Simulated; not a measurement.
## Electronic structure of Tb in real space

Input

```
crystal:
  lattice:
    - [3.6483870132, 0.0, 0.0]
    - [-1.8241935066, 3.1595958362, 0.0]
    - [0.0, 0.0, 5.7685243816]
  atoms:
    - { symbol: Tb, position: [0.6666666667, 0.3333333333, 0.75], spin: 6.0 }
    - { symbol: Tb, position: [0.3333333333, 0.6666666667, 0.25], spin: 6.0 }
hamiltonian:
  xc: lda
  pseudopotentials: { kind: paw }
magnetization:
  spin_polarized: true
kpoints:
  mp_grid: { grid: [9, 9, 5] }
scf:
  occupations: { method: fermi_dirac, width: 0.05 }
output:
  forces: true
  stress: true
  eigenvalues: true
  write_density: true
  write_potential: true
  elf: true
  volumetric_format: npy
```

Run with:

```sh
dft run input.yaml --threads 2 --pin off --max-ram 5632MiB --backend cpu --events-out ev --progress --plain --runs-dir out
```

Below, planes, directions and counts refer to the conventional cell (a = 3.65 Å, b = 3.65 Å, c = 5.77 Å, α = 90.00°, β = 90.00°, γ = 120.00°).

Space group P6₃/mmc; computed pressure about −6 GPa in this cell; the SCF solution may not be the lowest one; no Hubbard U on the f states and no spin–orbit coupling; the program warned that an open shell was started evenly filled; spin-polarised.

These are results of an electronic-structure code, Kohn-Sham DFT of a periodic cell, LDA, built-in PAW, not measurements.

The density is the valence pseudo-density of a PAW calculation; it isn't the true density close to the nuclei.

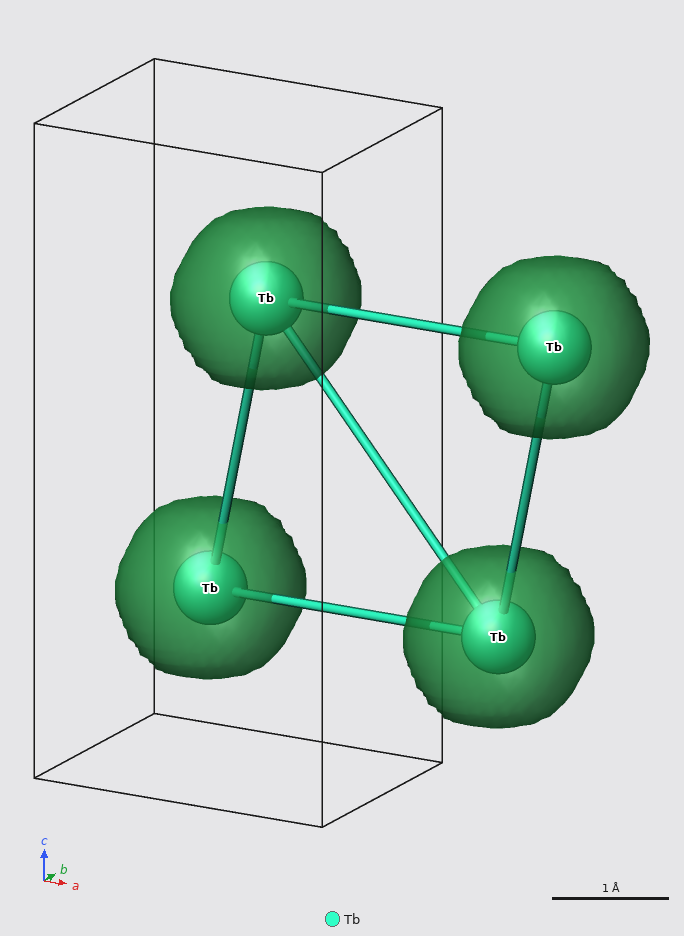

Figure 1. Isosurface of the magnetisation density (up minus down) at +0.3 e/Å³ (green), seen slightly off an axis. Sticks mark near contacts.

**Where is the spin, and how is it ordered?**

The largest spin moments sit on Tb: +5.9 μB (×2) in one cell of 2 atoms: parallel main moments (a ferromagnetic arrangement) in this solution. The cell of the calculation (2 atoms) carries 12.0 μB of net spin moment.

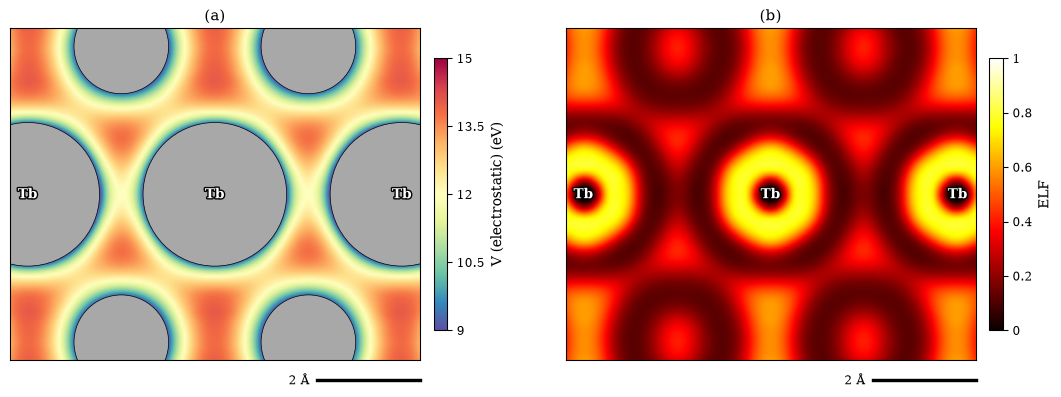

Figure 2. (a) electrostatic potential (local pseudopotential plus Hartree) felt by an electron; (b) electron localisation function on the (010) plane of the conventional cell. Grey discs cover the atomic cores in the potential map.

**What does the map show?**

- The plane passes through Tb nuclei.
- Tb–Tb (3.65 Å): the ELF is about 0.15 at the midpoint (no shared electron pair shows on this line).
- The features right at Tb lie inside the PAW spheres, where the map follows smoothed inner orbitals and isn't to be read closely.
- Outside the cores the potential energy rises away from the atoms and is highest about 2.2 Å from the nearest atoms; its zero is arbitrary.

Cost: the LDA single point behind this (2 atoms in its input) took 19 s of wall time on 2 threads of AMD EPYC 7R43 (Zen 3), with a peak memory of 0.43 GiB. The host was shared, so the time is rough. The program was a development build.
